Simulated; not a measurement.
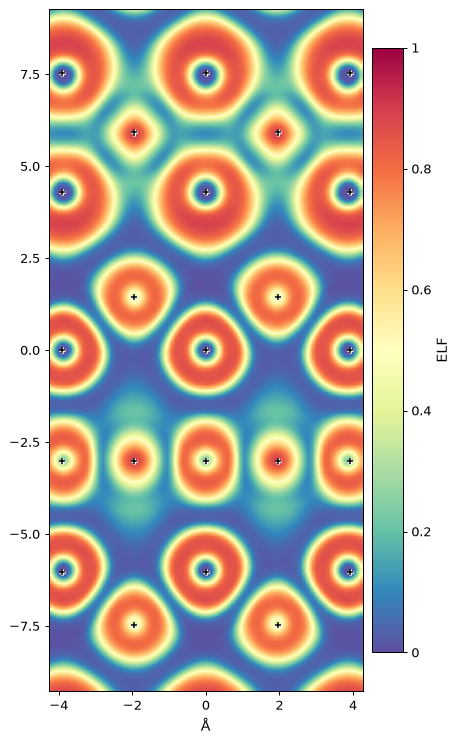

The electron localisation function on a plane through atoms (crosses mark nuclei in the plane).

Theory: DFT PBEsol, scalar-relativistic, plane waves, PAW.

Candidates:
A. Sr2Fe2S2OF2, a = 3.92 Å, b = 3.92 Å, c = 17.86 Å, α = 90.00°, β = 90.00°, γ = 90.00°. Space group I4/mmm; the program warned that this state isn't the lowest known; spin-polarised.
B. Mg8HO8 (cell charge +1, with a compensating background) (cell with a defect), a = 5.96 Å, b = 5.96 Å, c = 5.96 Å, α = 60.00°, β = 60.00°, γ = 60.00°. 
C. CsFe2As2, a = 3.67 Å, b = 3.67 Å, c = 14.95 Å, α = 90.00°, β = 90.00°, γ = 90.00°. Space group I4/mmm; a structure from a database of computed crystals, not necessarily the ambient phase; changed on purpose from its base cell (volume × 0.97, shape and atoms relaxed); spin-polarised.

**Which candidate gave the map?**

Candidate A: Sr2Fe2S2OF2 on the (100) plane of the conventional cell, which holds Sr, Fe, S, O and F. Fe–O (1.96 Å): the ELF peaks at about 0.80 in the valence shell of O, 0.6 Å from its nucleus, and is about 0.15 at the midpoint; no localised pair shows between them. Sr–F (2.44 Å): the ELF is about 0.10 at the midpoint; no shared electron pair shows on this line.

Time and hardware: of two of the runs behind this (inputs of 9 to 17 atoms), the shorter needed 16 s of wall time and the longer 5.6 min, on 2 to 4 threads of virtual AMD Turin (Zen 5). For example: PBEsol relaxation, 16 s on 4 threads. The hosts were shared, so the times are rough. The program was a development build.
